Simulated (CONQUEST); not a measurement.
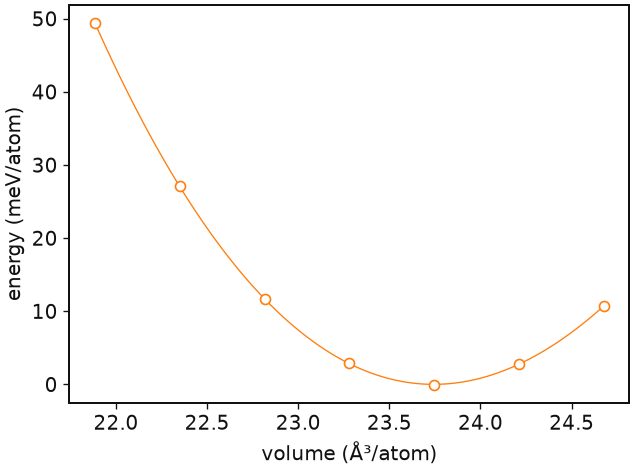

The plot gives the computed energy against volume.

Calculation (CONQUEST 1.3): DFT in numerical atomic orbitals with pseudopotentials, no spin polarisation; energies at scaled volumes of the given cell, shape and fractions fixed, counted from the fit's minimum, third-order Birch-Murnaghan fit. Level: PBE.

Question: For which of these solids was it computed?
A. AlGaP₂, P-4m2 (No. 115)
B. SiC, P6_3mc (No. 186)
C. Zr, P6_3/mmc (No. 194)
D. GaN, F-43m (No. 216)

Answer: C, Zr: energy from −0.05 meV/atom to 49.44 meV/atom, V0 23.74 Å³/atom, B0 98.3 GPa. The others give: AlGaP₂, energy from 0.09 meV/atom to 52.22 meV/atom, V0 21.09 Å³/atom, B0 78.7 GPa; GaN, energy from 0.29 meV/atom to 81.39 meV/atom, V0 12.01 Å³/atom, B0 153 GPa; SiC, energy from 0.61 meV/atom to 59.43 meV/atom, V0 10.64 Å³/atom, B0 201 GPa.

For AlGaP₂, limits of the calculation: the atomic fractions, and in a volume scan the shape, are frozen while scaling, which makes layered, chain and framework solids too stiff.

For SiC, limits of the calculation: the atomic fractions, and in a volume scan the shape, are frozen while scaling, which makes layered, chain and framework solids too stiff.

For Zr, limits of the calculation: the atomic fractions, and in a volume scan the shape, are frozen while scaling, which makes layered, chain and framework solids too stiff.

Run times: 4 timed runs behind this (PBE equation of state) needed 5.1 to 12 min of wall time each, on one thread of various AMD EPYC and Intel Xeon processors. The hosts were shared with other jobs, which can slow a run.
